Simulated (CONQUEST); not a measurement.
**Al: 7 runs along one coordinate**

System: Al (2 atoms in the cell).
Method: Kohn-Sham DFT of a periodic cell, PBE, PseudoDojo NC PBE, no spin polarisation (CONQUEST 1.3).

The 7 runs differ only in the geometry, by an even scaling of the cell at fixed fractional positions. The structure derives from an entry of the Crystallography Open Database.

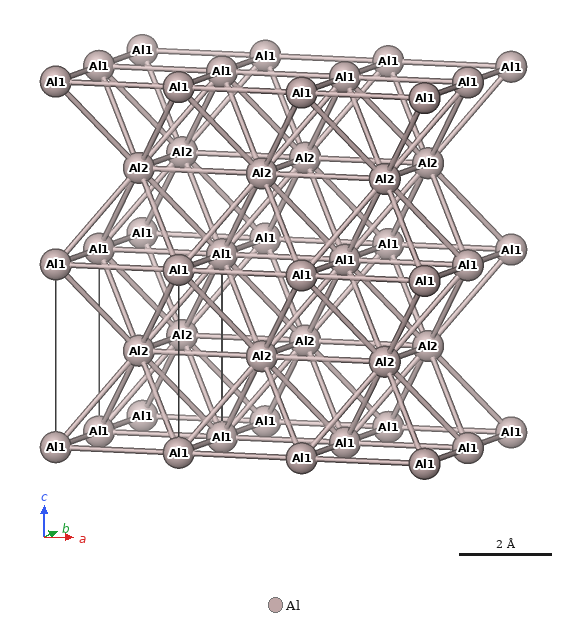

Figure 1. The structure of run 4 (ball-and-stick view of the cell of the calculation, repeated 3 × 2 × 2, seen slightly off an axis; atoms are numbered from 1 in the order of the input).

### Input of run 4
```
IO.Title Al
IO.Coordinates coords.dat
IO.FractionalAtomicCoords T
IO.Iprint 2
IO.Iprint_init 1
General.NumberOfSpecies 1
General.PseudopotentialType hamann
AtomMove.TypeOfRun static
AtomMove.FullStress T
Grid.PointsAlongX 32
Grid.PointsAlongY 32
Grid.PointsAlongZ 40
DM.SolutionMethod diagon
Diag.MPMesh T
Diag.GammaCentred T
Diag.MPMeshX 9
Diag.MPMeshY 9
Diag.MPMeshZ 7
Diag.kT 0.00183747
minE.SCTolerance 1e-6
SC.MaxIters 100
IO.AtomChargeOutput T
%block ChemicalSpeciesLabel
1 26.980 Al
%endblock
```

Command:
```bash
Conquest
```

Lattice vectors (Å) and fractional positions of run 4:
```
   2.863507    0.000000    0.000000
   0.000000    2.863507    0.000000
   0.000000    0.000000    4.049610
Al  0.000000  0.000000  0.000000
Al  0.500000  0.500000  0.500000
```

Run 5 has the same physical settings and fractional positions; its lattice vectors (Å) are:
```
   2.882471    0.000000    0.000000
   0.000000    2.882471    0.000000
   0.000000    0.000000    4.076429
```

### Results, with one run withheld

| run | volume per atom (Å³) | free energy per atom, from the lowest run given (meV) | pressure (GPa) |
| --- | --- | --- | --- |
| 1 | 15.607 | 48.08 | 9.98 |
| 2 | 15.939 | 30.06 | 7.49 |
| 3 | 16.271 | 16.66 | 5.46 |
| 4 | 16.603 | 7.55 | 3.26 |
| 5 | 16.935 | ? | ? |
| 6 | 17.267 | 0.00 | 0.30 |
| 7 | 17.599 | 0.75 | −0.84 |

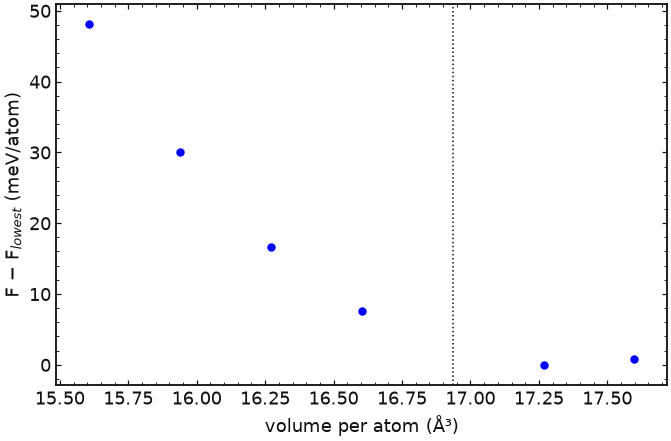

Figure 2. Free energy per atom of the runs given; the dotted line marks run 5.

Estimate the energy of run 5 from the others.

A cubic polynomial in V^(−2/3) (the Birch–Murnaghan form), fitted to the 6 runs given, misses them by at most 0.04 meV per atom. With x = V^(−2/3) − 0.15415 Å⁻², it reads F = 9.4007 + 3931 x + 4.1587e+05 x² + 1.7555e+06 x³ (meV per atom). At run 5 it gives 2.12 meV per atom, and the run itself gives 2.14. The slope of the fit gives a pressure −dF/dV of 1.79 GPa there, and the run prints 1.96 GPa. The two needn't agree exactly: the fit is approximate, and the printed stress carries an error of its own. The fit has its minimum at 17.339 Å³ per atom, where V d²F/dV² gives 71.4 GPa: the bulk modulus at this level, since symmetry fixes the shape and the positions.

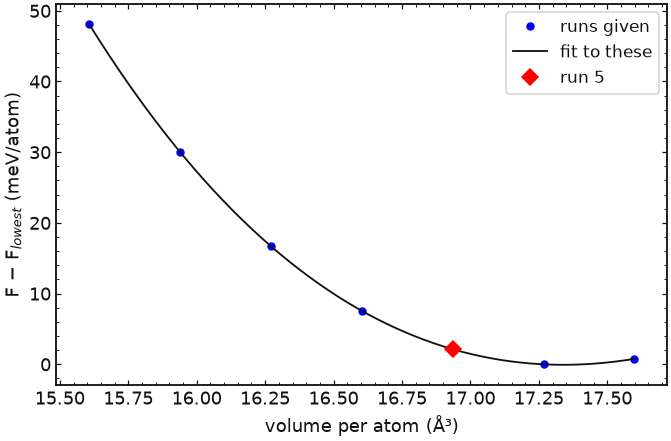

Figure 3. The fit and the withheld run.

### Some lines of the output (run 5)
```
[...]
      Using Fermi-Dirac smearing
          Free Energy (E-TS)               :        -4.599439783909669 Ha
          DFT Total Energy                 :        -4.598694615400522 Ha
          Free Energy (E-TS)               :        -4.599026541285316 Ha
          DFT Total Energy                 :        -4.598709571615545 Ha
          Free Energy (E-TS)               :        -4.598892324856968 Ha
          DFT Total Energy                 :        -4.598713368426225 Ha
          Free Energy (E-TS)               :        -4.598892180653566 Ha
          DFT Total Energy                 :        -4.598713257676421 Ha
          Free Energy (E-TS)               :        -4.598892422258420 Ha
          DFT Total Energy                 :        -4.598713495467647 Ha
      | Free Energy as E-TS      =        -4.598892422258420 Ha
      |* DFT total energy        =        -4.598713495467647 Ha
    force: Average pressure:      1.95543132 GPa
```

Notes: Points of doubt noted for this run: small atomic basis. With a small basis of atomic orbitals these values can differ much from converged plane-wave results.

Cost: 7 timed runs behind this (PBE equation of state) needed 17 to 21 s of wall time each (median 19 s), on one thread of Intel Xeon Platinum 8375C (Ice Lake). The hosts were shared with other jobs.
